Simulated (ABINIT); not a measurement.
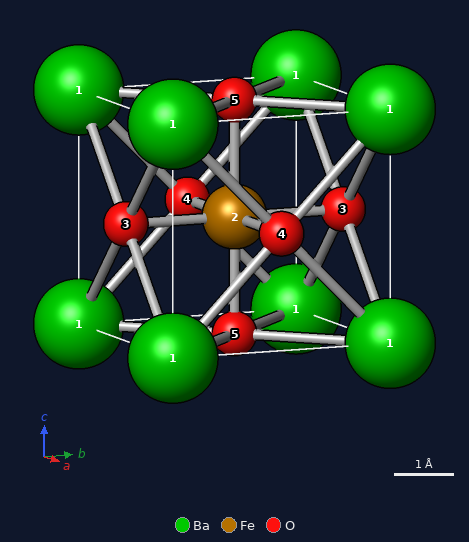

*The structure as given in the input (ball-and-stick view of the cell of the calculation, seen slightly off an axis; atoms are numbered from 1 in the order of the input).*

**BaFeO₃: optical-spectrum calculation (part 1 of 2)**

The run: optical-spectrum calculation of BaFeO₃ (Pm-3m, 5 atoms in the cell). Method and program: Kohn-Sham DFT of a periodic cell, PBEsol, PseudoDojo NC SR PBEsol v0.4 stringent, spin-polarised (ABINIT 10.8.3).

The structure derives from an entry of the Crystallography Open Database.

Output:
```
.Version 10.8.3 of ABINIT
 DATASET    1 : space group Pm -3 m (#221); Bravais cP (primitive cubic)
================================================================================
 Values of the parameters that define the memory need for DATASET  1.
     intxc =       0    ionmov =       0      iscf =       7    lmnmax =       6
     lnmax =       6     mgfft =      54  mpssoang =       3    mqgrid =    3001
     natom =       5  nloc_mem =       1    nspden =       2   nspinor =       1
    nsppol =       2      nsym =      48    n1xccc =    2501    ntypat =       3
    occopt =       3   xclevel =       2
       mpw =        8565          nfft =      157464          nkpt =          20
================================================================================
================================================================================

 DATASET    2 : space group Pm -3 m (#221); Bravais cP (primitive cubic)
================================================================================
 Values of the parameters that define the memory need for DATASET  2.
     intxc =       0    ionmov =       0      iscf =      -3    lmnmax =       6
     lnmax =       6     mgfft =      54  mpssoang =       3    mqgrid =    3001
     natom =       5  nloc_mem =       1    nspden =       2   nspinor =       1
    nsppol =       2      nsym =      48    n1xccc =    2501    ntypat =       3
    occopt =       3   xclevel =       2
       mpw =        8565          nfft =      157464          nkpt =          20
================================================================================
================================================================================

 DATASET    3 : space group Pm -3 m (#221); Bravais cP (primitive cubic)
================================================================================
 Values of the parameters that define the memory need for DATASET  3.
     intxc =       0    ionmov =       0      iscf =       7    lmnmax =       6
     lnmax =       6     mgfft =      54  mpssoang =       3    mqgrid =    3001
     natom =       5  nloc_mem =       1    nspden =       2   nspinor =       1
    nsppol =       2      nsym =      48    n1xccc =    2501    ntypat =       3
    occopt =       3   xclevel =       2
       mpw =        8565          nfft =      157464          nkpt =          20
================================================================================
================================================================================

--------------------------------------------------------------------------------
------------- Echo of variables that govern the present computation ------------
--------------------------------------------------------------------------------
 -outvars: echo values of preprocessed input variables --------
            acell      1.0000000000E+00  1.0000000000E+00  1.0000000000E+00 Bohr
              amu      1.37327000E+02  5.58470000E+01  1.59994000E+01
             ecut      5.50000000E+01 Hartree
           getden1          0
           getden2          1
           getden3          0
           getwfk1          0
           getwfk2          0
           getwfk3          2
             iscf1          7
             iscf2         -3
             iscf3          7
              ixc     -116133
           jdtset        1    2    3
         kptrlatt        8    0    0      0    8    0      0    0    8
          kptrlen      6.07735922E+01
            natom           5
            nband1         28
            nband2         38
            nband3         34
           nbdbuf1          0
           nbdbuf2          4
           nbdbuf3          0
           ndtset           3
            ngfft          54      54      54
             nkpt          20
           nspden           2
           nsppol           2
            nstep1         80
            nstep2        120
            nstep3         80
             nsym          48
           ntypat           3
           occopt           3
        optdriver1          0
        optdriver2          0
        optdriver3          8
           prtden1          1
           prtden2          0
           prtden3          1
        prtebands           0
           prteig           0
           prtevk1          0
           prtevk2          0
           prtevk3          1
            prtwf1          0
            prtwf2          1
            prtwf3          1
            rprim      7.5966990210E+00  0.0000000000E+00  0.0000000000E+00
                       0.0000000000E+00  7.5966990210E+00  0.0000000000E+00
                       0.0000000000E+00  0.0000000000E+00  7.5966990210E+00
           shiftk      5.00000000E-01  5.00000000E-01  5.00000000E-01
          spgroup         221
           spinat      0.0000000000E+00  0.0000000000E+00  0.0000000000E+00
                       0.0000000000E+00  0.0000000000E+00  3.0000000000E+00
                       0.0000000000E+00  0.0000000000E+00  0.0000000000E+00
                       0.0000000000E+00  0.0000000000E+00  0.0000000000E+00
                       0.0000000000E+00  0.0000000000E+00  0.0000000000E+00
           tolvrs1     1.00000000E-12
           tolvrs2     0.00000000E+00
           tolvrs3     0.00000000E+00
           tolwfr1     0.00000000E+00
           tolwfr2     1.00000000E-12
           tolwfr3     0.00000000E+00
           tsmear      1.83746611E-03 Hartree
            typat      1  2  3  3  3
         wfk_task1          0
         wfk_task2          0
         wfk_task3          7
           xangst      0.0000000000E+00  0.0000000000E+00  0.0000000000E+00
                       2.0099999986E+00  2.0099999986E+00  2.0099999986E+00
                       2.0099999986E+00  0.0000000000E+00  2.0099999986E+00
                       0.0000000000E+00  2.0099999986E+00  2.0099999986E+00
                       2.0099999986E+00  2.0099999986E+00  0.0000000000E+00
            xcart      0.0000000000E+00  0.0000000000E+00  0.0000000000E+00
                       3.7983495105E+00  3.7983495105E+00  3.7983495105E+00
                       3.7983495105E+00  0.0000000000E+00  3.7983495105E+00
                       0.0000000000E+00  3.7983495105E+00  3.7983495105E+00
                       3.7983495105E+00  3.7983495105E+00  0.0000000000E+00
             xred      0.0000000000E+00  0.0000000000E+00  0.0000000000E+00
                       5.0000000000E-01  5.0000000000E-01  5.0000000000E-01
                       5.0000000000E-01  0.0000000000E+00  5.0000000000E-01
                       0.0000000000E+00  5.0000000000E-01  5.0000000000E-01
                       5.0000000000E-01  5.0000000000E-01  0.0000000000E+00
            znucl       56.00000   26.00000    8.00000

================================================================================

 chkinp: Checking input parameters for consistency, jdtset=   1.

 chkinp: Checking input parameters for consistency, jdtset=   2.

 chkinp: Checking input parameters for consistency, jdtset=   3.

================================================================================
== DATASET  1 ==================================================================

--- !DatasetInfo
iteration_state: {dtset: 1, }
dimensions: {natom: 5, nkpt: 20, mband: 28, nsppol: 2, nspinor: 1, nspden: 2, mpw: 8565, }
cutoff_energies: {ecut:  55.0, pawecutdg:  -1.0, }
electrons: {nelect:   4.40000000E+01, charge:   0.00000000E+00, occopt:   3.00000000E+00, tsmear:   1.83746611E-03, }
meta: {optdriver: 0, ionmov: 0, optcell: 0, iscf: 7, paral_kgb: 0, }
...

 Real(R)+Recip(G) space primitive vectors, cartesian coordinates (Bohr,Bohr^-1):
 R(1)=  7.5966990  0.0000000  0.0000000  G(1)=  0.1316361  0.0000000  0.0000000
 R(2)=  0.0000000  7.5966990  0.0000000  G(2)=  0.0000000  0.1316361  0.0000000
 R(3)=  0.0000000  0.0000000  7.5966990  G(3)=  0.0000000  0.0000000  0.1316361
 Unit cell volume ucvol=  4.3840425E+02 bohr^3
 Angles (23,13,12)=  9.00000000E+01  9.00000000E+01  9.00000000E+01 degrees

 getcut: wavevector=  0.0000  0.0000  0.0000  ngfft=  54  54  54
         ecut(hartree)=     55.000   => boxcut(ratio)=   2.12923

--- Pseudopotential description ------------------------------------------------
- pspini: atom type   1  psp file is ./Ba.upf
  56.00000  10.00000  180301                  znucl, zion, pspdat
12 -116133 2 -1 1936                          pspcod,pspxc,lmax,lloc,mmax
     nproj     2     2     2

- pspini: atom type   2  psp file is ./Fe.upf
  26.00000  16.00000  180301                  znucl, zion, pspdat
12 -116133 2 -1 1426                          pspcod,pspxc,lmax,lloc,mmax
     nproj     2     2     2

- pspini: atom type   3  psp file is ./O.upf
   8.00000   6.00000  180301                  znucl, zion, pspdat
12 -116133 2 -1 936                           pspcod,pspxc,lmax,lloc,mmax
     nproj     2     2     1

   2.45116891E+03                                ecore*ucvol(ha*bohr**3)
--------------------------------------------------------------------------------

================================================================================

--- !BeginCycle
iteration_state: {dtset: 1, }
solver: {iscf: 7, nstep: 80, nline: 4, wfoptalg: 0, }
tolerances: {tolvrs: 1.00E-12, }
...

     iter   Etot(hartree)      deltaE(h)  residm     vres2   difmagsph maxmagsph
 ETOT  1  -201.83988894720    -2.018E+02 2.641E-01 2.195E+04 8.029E-01 8.029E-01
 ETOT  2  -190.72043178825     1.112E+01 1.748E-01 1.816E+05 7.589E-01 4.398E-02
 ETOT  3  -202.14521024480    -1.142E+01 8.298E-02 2.614E+04 6.013E-01 6.453E-01
 ETOT  4  -204.17121563825    -2.026E+00 8.744E-02 5.416E+02 1.331E+00 1.977E+00
 ETOT  5  -204.13649625868     3.472E-02 2.889E-02 1.108E+03 2.160E-01 2.193E+00
 ETOT  6  -204.18572362523    -4.923E-02 3.623E-03 4.651E+02 2.803E-01 2.473E+00
 ETOT  7  -204.22198468337    -3.626E-02 1.803E-03 2.866E+01 3.119E-01 2.785E+00
 ETOT  8  -204.22476942486    -2.785E-03 1.139E-03 1.008E+00 1.048E-01 2.890E+00
 ETOT  9  -204.22499292088    -2.235E-04 5.153E-04 2.721E+00 8.460E-02 2.974E+00
 ETOT 10  -204.22497115294     2.177E-05 4.784E-04 5.004E+00 1.103E-01 3.085E+00
 ETOT 11  -204.22523292482    -2.618E-04 2.358E-04 1.558E+00 3.001E-03 3.088E+00
 ETOT 12  -204.22535020432    -1.173E-04 3.457E-04 5.472E-03 3.676E-03 3.086E+00
 ETOT 13  -204.22535062834    -4.240E-07 1.953E-04 5.780E-04 5.477E-04 3.085E+00
 ETOT 14  -204.22535068384    -5.550E-08 5.250E-04 4.685E-05 5.380E-04 3.086E+00
 ETOT 15  -204.22535068775    -3.907E-09 2.444E-04 2.671E-05 1.179E-04 3.086E+00
 ETOT 16  -204.22535068969    -1.943E-09 6.213E-04 1.601E-06 2.676E-05 3.086E+00
 ETOT 17  -204.22535068982    -1.344E-10 2.360E-04 2.198E-08 1.052E-05 3.086E+00
 ETOT 18  -204.22535068983    -4.604E-12 5.590E-04 1.070E-09 3.447E-06 3.086E+00
 ETOT 19  -204.22535068982     3.240E-12 1.800E-04 5.400E-10 1.562E-06 3.086E+00
 ETOT 20  -204.22535068982     2.530E-12 3.992E-04 7.280E-11 1.829E-06 3.086E+00
 ETOT 21  -204.22535068981     1.111E-11 1.152E-04 1.937E-12 4.247E-07 3.086E+00
 ETOT 22  -204.22535068984    -2.763E-11 2.430E-04 1.616E-14 1.356E-08 3.086E+00

 At SCF step   22       vres2   =  1.62E-14 < tolvrs=  1.00E-12 =>converged.

 Cartesian components of stress tensor (hartree/bohr^3)
  sigma(1 1)=  4.23249999E-04  sigma(3 2)=  0.00000000E+00
  sigma(2 2)=  4.23249999E-04  sigma(3 1)=  0.00000000E+00
  sigma(3 3)=  4.23249999E-04  sigma(2 1)=  0.00000000E+00

--- !ResultsGS
iteration_state: {dtset: 1, }
comment   : Summary of ground state results
lattice_vectors:
- [  7.5966990,   0.0000000,   0.0000000, ]
- [  0.0000000,   7.5966990,   0.0000000, ]
- [  0.0000000,   0.0000000,   7.5966990, ]
lattice_lengths: [   7.59670,    7.59670,    7.59670, ]
lattice_angles: [ 90.000,  90.000,  90.000, ] # degrees, (23, 13, 12)
lattice_volume:   4.3840425E+02
convergence: {deltae: -2.763E-11, res2:  1.616E-14, residm:  2.430E-04, diffor: null, }
etotal    :  -2.04225351E+02
entropy   :   0.00000000E+00
fermie    :   2.41242057E-01
cartesian_stress_tensor: # hartree/bohr^3
- [  4.23249999E-04,   0.00000000E+00,   0.00000000E+00, ]
- [  0.00000000E+00,   4.23249999E-04,   0.00000000E+00, ]
- [  0.00000000E+00,   0.00000000E+00,   4.23249999E-04, ]
pressure_GPa:  -1.2452E+01
xred      :
- [  0.0000E+00,   0.0000E+00,   0.0000E+00, Ba]
- [  5.0000E-01,   5.0000E-01,   5.0000E-01, Fe]
- [  5.0000E-01,   0.0000E+00,   5.0000E-01,  O]
- [  0.0000E+00,   5.0000E-01,   5.0000E-01,  O]
- [  5.0000E-01,   5.0000E-01,   0.0000E+00,  O]
cartesian_forces: # hartree/bohr
- [ -0.00000000E+00,  -0.00000000E+00,  -0.00000000E+00, ]
- [ -0.00000000E+00,  -0.00000000E+00,  -0.00000000E+00, ]
- [ -0.00000000E+00,  -0.00000000E+00,  -0.00000000E+00, ]
- [ -0.00000000E+00,  -0.00000000E+00,  -0.00000000E+00, ]
- [ -0.00000000E+00,  -0.00000000E+00,  -0.00000000E+00, ]
force_length_stats: {min:   0.00000000E+00, max:   0.00000000E+00, mean:   0.00000000E+00, }
...

 Integrated electronic and magnetization densities in atomic spheres:
 ------------------------------------------------------------------------------------------------------------
 Radius=ratsph(iatom), smearing ratsm=  0.0000. Diff(up-dn)=approximate z local magnetic moment.
    Atom    Radius    up_density   dn_density  Total(up+dn)  Diff(up-dn)
    1 Ba   2.00000     2.637582     2.627927      5.265509     0.009655
    2 Fe   2.00000     8.439198     5.353105     13.792303     3.086094
    3  O   2.00000     3.123399     2.941960      6.065358     0.181439
    4  O   2.00000     3.123399     2.941960      6.065358     0.181439
    5  O   2.00000     3.123399     2.941960      6.065358     0.181439
 ------------------------------------------------------------------------------------------------------------
  Sum:                20.446977    16.806911     37.253887     3.640066
 Total magnetization (from the atomic spheres):                3.640066
 Total magnetization (exact up - dn):                          3.757145

================================================================================

 ----iterations are completed or convergence reached----

 Mean square residual over all n,k,spin=   27.647E-08; max=  24.300E-05
 reduced coordinates (array xred) for    5 atoms
       0.000000000000      0.000000000000      0.000000000000
       0.500000000000      0.500000000000      0.500000000000
       0.500000000000      0.000000000000      0.500000000000
       0.000000000000      0.500000000000      0.500000000000
       0.500000000000      0.500000000000      0.000000000000
 rms dE/dt=  0.0000E+00; max dE/dt=  0.0000E+00; dE/dt below (all hartree)
    1       0.000000000000      0.000000000000      0.000000000000
    2       0.000000000000      0.000000000000      0.000000000000
    3       0.000000000000      0.000000000000      0.000000000000
    4       0.000000000000      0.000000000000      0.000000000000
    5       0.000000000000      0.000000000000      0.000000000000

 cartesian coordinates (angstrom) at end:
    1      0.00000000000000     0.00000000000000     0.00000000000000
    2      2.00999999863756     2.00999999863756     2.00999999863756
    3      2.00999999863756     0.00000000000000     2.00999999863756
    4      0.00000000000000     2.00999999863756     2.00999999863756
    5      2.00999999863756     2.00999999863756     0.00000000000000

 cartesian forces (hartree/bohr) at end:
    1     -0.00000000000000    -0.00000000000000    -0.00000000000000
    2     -0.00000000000000    -0.00000000000000    -0.00000000000000
    3     -0.00000000000000    -0.00000000000000    -0.00000000000000
    4     -0.00000000000000    -0.00000000000000    -0.00000000000000
    5     -0.00000000000000    -0.00000000000000    -0.00000000000000
 frms,max,avg= 0.0000000E+00 0.0000000E+00   0.000E+00  0.000E+00  0.000E+00 h/b
```
